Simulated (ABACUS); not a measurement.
# Electronic-structure run of InP (part 1 of 2)

InP (F-43m, 2 atoms in the cell), computed with Kohn-Sham DFT of a periodic cell, M06-L, SG15 ONCV 1.2 PBE, no spin polarisation (ABACUS 3.10.1).

The structure derives from an entry of the Crystallography Open Database.

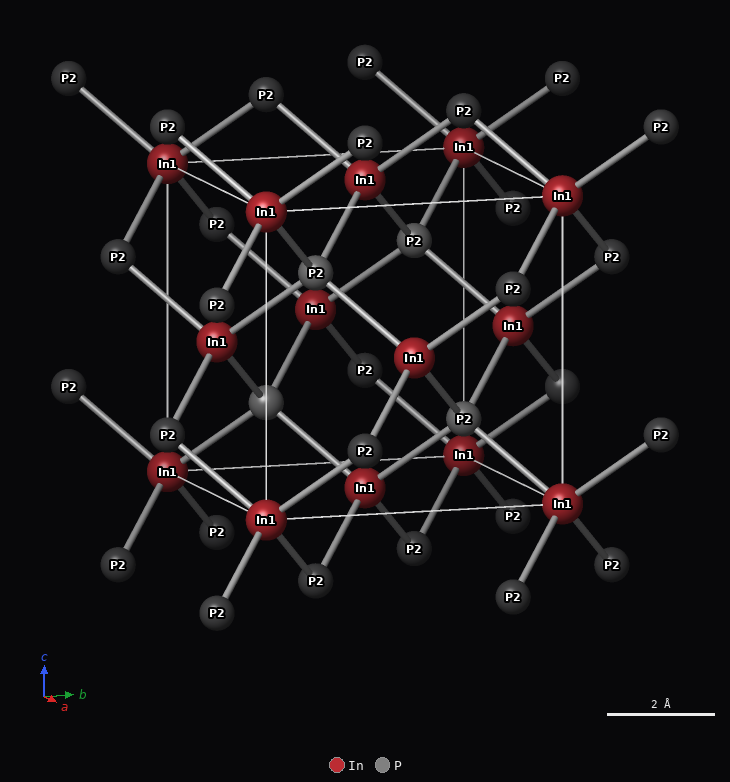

*The structure as given in the input (ball-and-stick view of the cell 4 times as large as that of the calculation, set on its symmetry axes, seen slightly off an axis; neighbours outside the cell are drawn fainter; atoms are numbered from 1 in the order of the input).*

## Results in brief

| quantity | value |
| --- | --- |
| outcome | converged |
| space group (tolerance 0.01 Å) | F-43m (216) |
| electrons treated | 18 |
| free energy | −1594.1145 eV |
| Fermi energy of the self-consistent step | 8.028 eV |
| gap on the k-point mesh | 0.82 eV |
| pressure | 2.41 GPa |
| largest force (length of the vector) | under 0.001 eV/Å |
| hardware | 4 threads of Intel Xeon @ 2.50GHz (Skylake/Cascade Lake), 16 GiB of memory available, shared host |

## Input
```
INPUT_PARAMETERS
suffix              InP
calculation         scf
basis_type          pw
pseudo_dir          ./
symmetry            1
dft_functional      MGGA_X_M06_L+MGGA_C_M06_L
ecutwfc             82
pseudo_rcut         10
nspin               1
nbands              19
ks_solver           dav
smearing_method     fd
smearing_sigma      0.00367493
scf_thr             1e-08
scf_nmax            100
mixing_type         broyden
mixing_beta         0.7
cal_force           1
cal_stress          1
mixing_tau          1
out_chg             1
out_pot             2
out_elf             1
```

## File STRU
```
ATOMIC_SPECIES
In 114.8180 In_ONCV_PBE-1.2.upf
P 30.9738 P_ONCV_PBE-1.2.upf

LATTICE_CONSTANT
1.8897261246

LATTICE_VECTORS
0.0000000000 2.9305000000 2.9305000000
2.9305000000 0.0000000000 2.9305000000
2.9305000000 2.9305000000 0.0000000000

ATOMIC_POSITIONS
Direct

In
0.0
1
0.0000000000 0.0000000000 0.0000000000 1 1 1

P
0.0
1
0.7500000000 0.7500000000 0.7500000000 1 1 1
```

## File KPT
```
K_POINTS
0
Gamma
5 5 5 0 0 0
```

Run as:
```bash
OMP_NUM_THREADS=1 mpirun -np 4 abacus > log
```

## What the program printed
```
ABACUS v3.10.1

               Atomic-orbital Based Ab-initio Computation at UStc

 ------------------------------------------------------------------------------------

 READING GENERAL INFORMATION
                           global_out_dir = OUT.InP/
                           global_in_card = INPUT
                               pseudo_dir = ./
                              orbital_dir =
                                    DSIZE = 4
                                    GSIZE = 1

 READING UNITCELL INFORMATION
                                    ntype = 2
                  lattice constant (Bohr) = 1.88973
              lattice constant (Angstrom) = 1

 READING ATOM TYPE 1
                               atom label = In
                      L=0, number of zeta = 1
                      L=1, number of zeta = 1
                      L=2, number of zeta = 1
             number of atom for this type = 1

 READING ATOM TYPE 2
                               atom label = P
                      L=0, number of zeta = 1
                      L=1, number of zeta = 1
                      L=2, number of zeta = 1
             number of atom for this type = 1

                        TOTAL ATOM NUMBER = 2
DIRECT COORDINATES
    atom                   x                   y                   z     mag                  vx                  vy                  vz
taud_In1            0.0000000000        0.0000000000        0.0000000000  0.0000        0.0000000000        0.0000000000        0.0000000000
taud_P1            0.7500000000        0.7500000000        0.7500000000  0.0000        0.0000000000        0.0000000000        0.0000000000

                          Volume (Bohr^3) = 339.666
                             Volume (A^3) = 50.3332

 Lattice vectors: (Cartesian coordinate: in unit of a_0)
                   +0             +2.9305             +2.9305
              +2.9305                  +0             +2.9305
              +2.9305             +2.9305                  +0
 Reciprocal vectors: (Cartesian coordinate: in unit of 2 pi/a_0)
            -0.170619           +0.170619           +0.170619
            +0.170619           -0.170619           +0.170619
            +0.170619           +0.170619           -0.170619
 The esolver type has been set to : ksdft_pw

                PAO radial cut off (Bohr) = 10

 Read in pseudopotential file is In_ONCV_PBE-1.2.upf
                     pseudopotential type = NC
          exchange-correlation functional = PBE
                 nonlocal core correction = 0
                        valence electrons = 13
                                     lmax = 2
                           number of zeta = 0
                     number of projectors = 6
                           L of projector = 0
                           L of projector = 0
                           L of projector = 1
                           L of projector = 1
                           L of projector = 2
                           L of projector = 2
 XC functional updated to : MGGA_X_M06_L+MGGA_C_M06_L
          exchange-correlation functional = MGGA_X_M06_L+MGGA_C_M06_L
                PAO radial cut off (Bohr) = 10

 Read in pseudopotential file is P_ONCV_PBE-1.2.upf
                     pseudopotential type = NC
          exchange-correlation functional = PBE
                 nonlocal core correction = 0
                        valence electrons = 5
                                     lmax = 1
                           number of zeta = 0
                     number of projectors = 4
                           L of projector = 0
                           L of projector = 0
                           L of projector = 1
                           L of projector = 1
 XC functional updated to : MGGA_X_M06_L+MGGA_C_M06_L
          exchange-correlation functional = MGGA_X_M06_L+MGGA_C_M06_L
     initial pseudo atomic orbital number = 0

 SETUP THE ELECTRONS NUMBER
            electron number of element In = 13
      total electron number of element In = 13
             electron number of element P = 5
       total electron number of element P = 5
            AUTOSET number of electrons:  = 18
                           occupied bands = 9
                                   NBANDS = 19
                                   NLOCAL = 18

%%%%%%%%%%%%%%%%%%%%%%%%%%%%%%%%%%%%%%%%%%%%%%%%%%%%%%%%%%%%%%%%%%%%%%%%%%%%%%%%%%%%%%%%%%%%%%%%%%%%%%%%%%
 Warning: the number of valence electrons in pseudopotential > 3 for In: [Kr] 4d10 5s2 5p1
 Pseudopotentials with additional electrons can yield (more) accurate outcomes, but may be less efficient.
 If you're confident that your chosen pseudopotential is appropriate, you can safely ignore this warning.
%%%%%%%%%%%%%%%%%%%%%%%%%%%%%%%%%%%%%%%%%%%%%%%%%%%%%%%%%%%%%%%%%%%%%%%%%%%%%%%%%%%%%%%%%%%%%%%%%%%%%%%%%%

 SETUP THE PLANE WAVE BASIS
 energy cutoff for charge/potential (unit:Ry) = 328
            fft grid for charge/potential = [ 45, 45, 45 ]
                        fft grid division = [ 1, 1, 1 ]
        big fft grid for charge/potential = [ 45, 45, 45 ]
                                     nbxx = 24300
                                     nrxx = 24300

 SETUP PLANE WAVES FOR CHARGE/POTENTIAL
                    number of plane waves = 34327
                         number of sticks = 1393

 PARALLEL PW FOR CHARGE/POTENTIAL
     PROC   COLUMNS(POT)             PW
        1            348           8582
        2            348           8581
        3            349           8583
        4            348           8581
 --------------- sum -------------------
        4           1393          34327
                            number of |g| = 341
                                  max |g| = 29.6641
                                  min |g| = 0.0873329

----------- Double Check Mixing Parameters Begin ------------
mixing_type: broyden
mixing_beta: 0.7
mixing_gg0: 1
mixing_gg0_min: 0.1
mixing_ndim: 8
----------- Double Check Mixing Parameters End ------------

 LATTICE VECTORS: (CARTESIAN COORDINATE: IN UNIT OF A0)
                   +0             +2.9305             +2.9305
              +2.9305                  +0             +2.9305
              +2.9305             +2.9305                  +0
                       right hand lattice = 1
                                   NORM_A = 4.14435
                                   NORM_B = 4.14435
                                   NORM_C = 4.14435
                           ALPHA (DEGREE) = 60
                           BETA  (DEGREE) = 60
                           GAMMA (DEGREE) = 60

 The lattice vectors have been changed (STRU_SIMPLE.cif)

(for optimal symmetric configuration:)
                             BRAVAIS TYPE = 3
                     BRAVAIS LATTICE NAME = 03. Cubic F (face-centered)
                                    ibrav = 3
                                    IBRAV = 3
                                  BRAVAIS = FACE CENTERED CUBIC
                       LATTICE CONSTANT A = 5.861
Original cell was already a primitive cell.
                        ROTATION MATRICES = 48
              PURE POINT GROUP OPERATIONS = 24
                   SPACE GROUP OPERATIONS = 24
                                       C2 = 3
                                       C3 = 8
                                       C4 = 0
                                       C6 = 0
                                       S1 = 6
                                       S3 = 0
                                       S4 = 6
                                       S6 = 0
                              POINT GROUP = T_d
                                       C2 = 3
                                       C3 = 8
                                       C4 = 0
                                       C6 = 0
                                       S1 = 6
                                       S3 = 0
                                       S4 = 6
                                       S6 = 0
               POINT GROUP IN SPACE GROUP = T_d

 SETUP K-POINTS
                                    nspin = 1
                   Input type of k points = Monkhorst-Pack(Gamma)
                                   nkstot = 125
                       right hand lattice = 1
(for reciprocal lattice: )
                             BRAVAIS TYPE = 2
                     BRAVAIS LATTICE NAME = 02. Cubic I (body-centered)
                                    ibrav = 2
                       right hand lattice = 1
(for k-lattice: )
                             BRAVAIS TYPE = 2
                     BRAVAIS LATTICE NAME = 02. Cubic I (body-centered)
                                    ibrav = 2
                       right hand lattice = 1
                        ROTATION MATRICES = 48
                               nkstot_ibz = 10
K-POINTS REDUCTION ACCORDING TO SYMMETRY
     IBZ    DIRECT_X    DIRECT_Y    DIRECT_Z  WEIGHT  ibz2bz
       1  0.00000000  0.00000000  0.00000000  0.0080       0
       2  0.20000000  0.20000000  0.20000000  0.0640       1
       3  0.40000000  0.40000000  0.40000000  0.0640       2
       4  0.20000000  0.20000000  0.00000000  0.0480       6
       5  0.40000000  0.40000000  0.20000000  0.1920       7
       6 -0.40000000  0.40000000  0.40000000  0.1920       8
       7  0.40000000  0.20000000  0.20000000  0.0960       9
       8  0.40000000  0.40000000  0.00000000  0.0480      12
       9 -0.20000000  0.40000000  0.40000000  0.0960      13
      10 -0.40000000  0.40000000  0.20000000  0.1920      38

                               nkstot now = 10
[... K-POINTS DIRECT COORDINATES: 10 rows ...]

           k-point number in this process = 10
       minimum distributed K point number = 10
[... stars of the k points ...]

[... K-POINTS CARTESIAN COORDINATES: 10 rows ...]

[... K-POINTS DIRECT COORDINATES: 10 rows ...]

 SETUP PLANE WAVES FOR WAVE FUNCTIONS
     energy cutoff for wavefunc (unit:Ry) = 82
              fft grid for wave functions = [ 45, 45, 45 ]
                    number of plane waves = 5329
                         number of sticks = 409

 PARALLEL PW FOR WAVE FUNCTIONS
     PROC   COLUMNS(POT)             PW
        1            102           1332
        2            102           1332
        3            102           1332
        4            103           1333
 --------------- sum -------------------
        4            409           5329

 SETUP NONLOCAL PSEUDOPOTENTIALS IN PLANE WAVE BASIS
 In non-local projectors:
 projector 1 L=0
 projector 2 L=0
 projector 3 L=1
 projector 4 L=1
 projector 5 L=2
 projector 6 L=2
 P non-local projectors:
 projector 1 L=0
 projector 2 L=0
 projector 3 L=1
 projector 4 L=1
      TOTAL NUMBER OF NONLOCAL PROJECTORS = 26

 Init Non-Local PseudoPotential table :
 Init Non-Local-Pseudopotential done.

                                     npwx = 1064

 -------------------------------------------
 SELF-CONSISTENT
 -------------------------------------------
                                 init_chg = atomic

 PW ALGORITHM --------------- ION=   1  ELEC=   1--------------------------------
 Notice: Threshold on eigenvalues was too large.
 hsover_error=0.18 > DRHO=0.140674
 Origin diag ethr = 0.01
 New diag ethr = 0.000781522

 Density error is 0.140318977531
                          Error Threshold = 0.000781521898531
----------------------------------------------------------
     Energy           Rydberg                 eV
----------------------------------------------------------
 E_KohnSham     -117.0409437257      -1592.4237339674
 E_Harris       -116.9865460018      -1591.6836149632
 E_Fermi        0.5655588102         7.6948223727
----------------------------------------------------------

 PW ALGORITHM --------------- ION=   1  ELEC=   2--------------------------------

 Density error is 0.0222317809099
                          Error Threshold = 0.000779549875173
----------------------------------------------------------
     Energy           Rydberg                 eV
----------------------------------------------------------
 E_KohnSham     -117.1529121769      -1593.9471428998
 E_Harris       -115.9805150248      -1577.9958613125
 E_Fermi        0.5726453905         7.7912402443
----------------------------------------------------------

 PW ALGORITHM --------------- ION=   1  ELEC=   3--------------------------------

 Density error is 0.00271158627611
                          Error Threshold = 0.000123509893944
----------------------------------------------------------
     Energy           Rydberg                 eV
```
